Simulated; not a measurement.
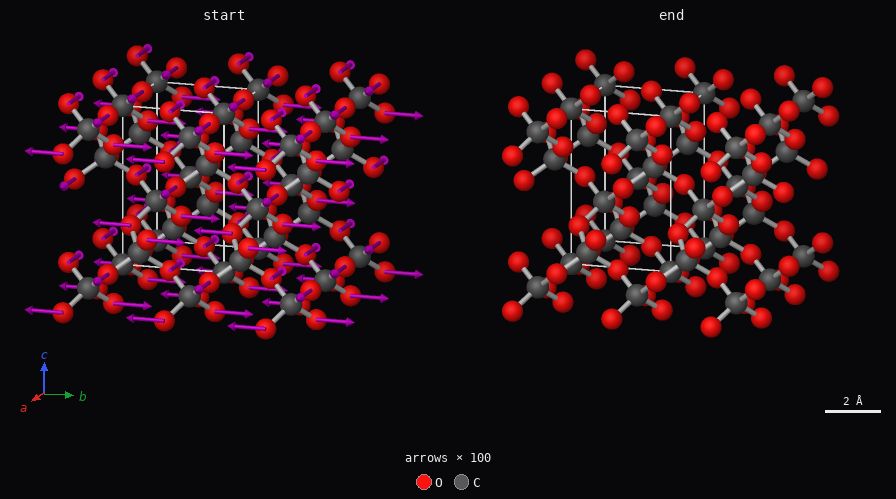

The structure of a crystal of CO$_{2}$ (set up in I-42d) before (left) and after (right) a relaxation, at one scale. The purple arrows give the displacements (the part carried along by the change of the cell is left out), 100 times their true length.

A ball-and-stick model of the conventional cell (2 times the calculation's cell), repeated 2 × 2 × 1 with one cell outlined, seen slightly off an axis. Lengths and directions refer to the drawn axes.

The run lets cell and atoms move.

Level of theory: Kohn-Sham DFT of a periodic cell, LDA, built-in PAW.

Input
```yaml
crystal:
  lattice:
    - [-1.974727, 1.974727, 3.014058]
    - [1.974727, -1.974727, 3.014058]
    - [1.974727, 1.974727, -3.014058]
  atoms:
    - { symbol: O, position: [0.875, 0.959798, 0.584798] }
    - { symbol: O, position: [0.375, 0.290202, 0.415202] }
    - { symbol: O, position: [0.040202, 0.625, 0.915202] }
    - { symbol: O, position: [0.709798, 0.125, 0.084798] }
    - { symbol: C, position: [0.0, 0.0, 0.0] }
    - { symbol: C, position: [0.75, 0.25, 0.5] }
hamiltonian:
  xc: lda
  pseudopotentials: { kind: paw }
kpoints:
  mp_grid: { grid: [9, 9, 9] }
scf:
  occupations: { method: fermi_dirac, width: 0.05 }
output:
  forces: true
  stress: true
relax:
  f_tol: 0.01
  max_steps: 40
  cell: { stress_tol: 0.05 }
```

Run as
```bash
dft run input.yaml --threads 2 --pin off --max-ram 5632MiB --backend cpu --events-out ev --progress --plain --runs-dir out
```

Summarise the run.

Answer. Over 6 accepted moves (9 points after the start) the energy falls by 19.4 meV per atom. The largest force component goes from 0.55 to 0.00018 eV/Å. The pressure goes from −14.04 to 0.00 GPa. The SCF was repeated 3 times at an unchanged geometry on a basis and grid sized afresh for the cell, which shifted the energy by 3.4 meV per atom at most. The largest moves relative to the cell, 0.015 Å, are those of O atoms. C stays in place. Cell: a = b 3.949 → 3.869 Å (−2.0 %), c 6.028 → 5.894 Å (−2.2 %). Volume −6.2 %. Near-neighbour distances that change, for instance: C–O 1.403 → 1.381 Å. The space group stays I-42d (No. 122).

Time and hardware: the LDA cell relaxation behind this (6 atoms in its input) took 23 s (wall time) on 2 threads of Intel Xeon Platinum 8375C (Ice Lake), with a peak memory of 0.45 GiB. The host was shared, so the time is rough. The program was a development build.
